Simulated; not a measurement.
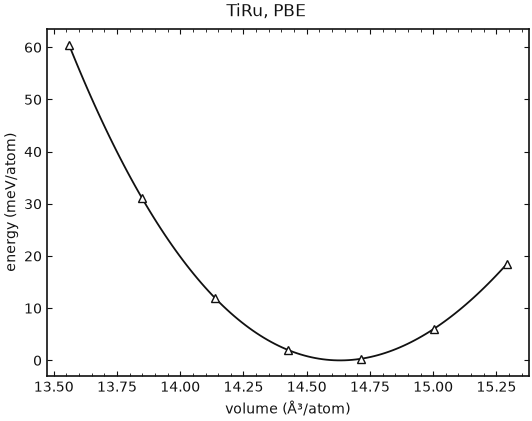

The picture above shows the energy against volume for TiRu, space group Pm-3m (No. 221).

Starting cell:
```xyz
2
Lattice="3.0670 0.0000 0.0000 0.0000 3.0670 0.0000 0.0000 0.0000 3.0670" Properties=species:S:1:pos:R:3 pbc="T T T"
Ru    0.0000    0.0000    0.0000
Ti    1.5335    1.5335    1.5335
```

Calculation: all-electron LAPW DFT, no spin polarisation; energies at scaled volumes of the given cell, shape and fractions fixed, counted from the fit's minimum, third-order Birch-Murnaghan fit. Level: PBE.

- k mesh: 9×9×9
- occupations: Fermi–Dirac
- smearing width: 0.05 eV
- potentials: all electron LAPW, scalar relativistic
- program settings: basis error eV/atom 0.0005

This calculation gives: equilibrium volume 14.63 Å³/atom and bulk modulus 216 GPa.

Now Ti is replaced by Zr on all its sites, which gives ZrRu in the same structure. The second calculation uses k mesh 8×8×8. How do these quantities change?

The equilibrium volume rises from 14.63 to 17.45 Å³/atom (+19 %) and the bulk modulus falls from 216 to 181 GPa (−16 %).

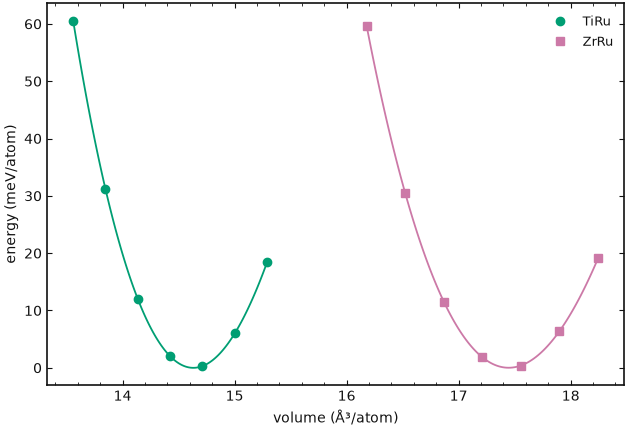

The two results together.

V0 and the bulk modulus come from third-order Birch–Murnaghan fits.

Timing: of two timed runs behind this (PBE equation of state; inputs of 2 atoms), the shorter took 2.1 min of wall time and the longer 3 min, on one thread of Intel Xeon Platinum 8259CL (Skylake/Cascade Lake) or Intel Xeon at 2.5 GHz (Skylake/Cascade Lake). The hosts were shared, and the program was a development build.
